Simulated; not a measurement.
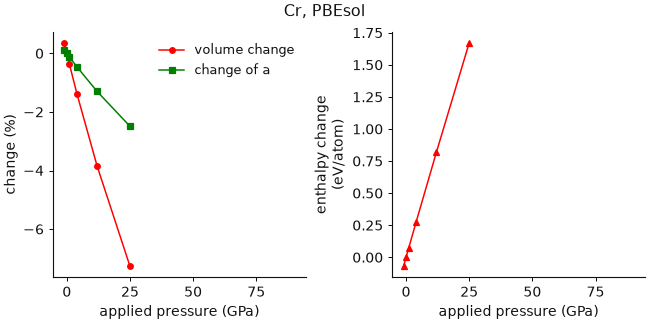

The plot gives the computed volume change, change of a and enthalpy change against applied pressure for Cr, space group Im-3m (No. 229).

Cell as given: a = 2.437 Å, b = 2.437 Å, c = 2.437 Å, α = 109.47°, β = 109.47°, γ = 109.47°; 1 atom.

How it was computed, with an electronic-structure code: volume, enthalpy and cell of a crystal along a series of hydrostatic pressures at zero temperature, keeping its symmetry; changes are against the given cell; the k mesh follows the cell and the gap; plane waves with PAW datasets, Γ-centred k mesh; energies extrapolated to zero smearing. Level: PBEsol, no spin polarisation.

- wave cutoff: 420 eV
- occupations: Gaussian
- k mesh at zero pressure: 20×20×20
- smearing width at zero pressure: 0.1 eV

The change of b equals the change of a; the change of c equals the change of a.

The points at applied pressure 50 GPa and 90 GPa are left out of the plot. What values does the calculation give there?

```
applied pressure (GPa)  volume change (%)  change of a (%)  enthalpy change (eV/atom)
                    50             -12.53            -4.36                       3.24
                    90             -18.79            -6.70                       5.58
```

Note: far from the equilibrium volume; no spin polarisation, a magnetic state may lie lower.

Time and hardware: 8 timed runs behind this took 5.2 to 12 s of wall time each (median 10 s), on 1 to 2 threads of Arm Neoverse V1. Among them: PBEsol cell relaxation, 5.6 s on 2 threads. Launch command of the longest: `dft run input.yaml --threads 1 --pin off --max-ram 2560MiB --backend cpu --events-out ev --progress --plain --runs-dir out`. The hosts were shared, and the program was a development build.
